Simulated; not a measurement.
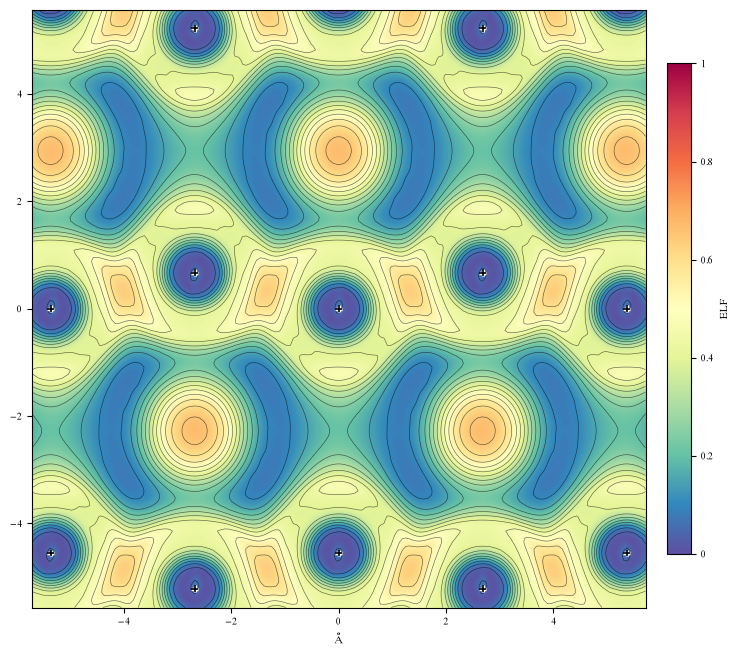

The electron localisation function on a plane through atoms (crosses mark nuclei in the plane).

Method: Kohn-Sham DFT of a periodic cell, PBEsol, built-in PAW.

Candidates:
A. AgAu, a = 2.82 Å, b = 2.82 Å, c = 4.61 Å, α = 90.00°, β = 90.00°, γ = 120.00°. Space group P-6m2; a cell that goes back to a database of computed crystals (as listed there, or changed since), not necessarily the ambient phase; computed pressure about 10 GPa in this cell.
B. Ge, a = 5.36 Å, b = 5.88 Å, c = 10.43 Å, α = 90.00°, β = 90.00°, γ = 90.00°. Space group Fmmm; a cell that goes back to a database of computed crystals (as listed there, or changed since), not necessarily the ambient phase; computed pressure about −7 GPa in this cell.

Q: Which candidate gave the map?

A: Candidate B: Ge on the (010) plane of the conventional cell, which holds Ge. Ge–Ge (2.76 Å): the ELF peaks at about 0.65 between the atoms.

Wall times: PBEsol single point (4 atoms), 8.6 s on one thread of Intel Xeon at 2.3 GHz; PBEsol cell relaxation (2 atoms), 17 s on 2 threads of Arm Neoverse V1. This isn't a like-for-like benchmark. The hosts were shared, so the times are rough. The program was a development build.
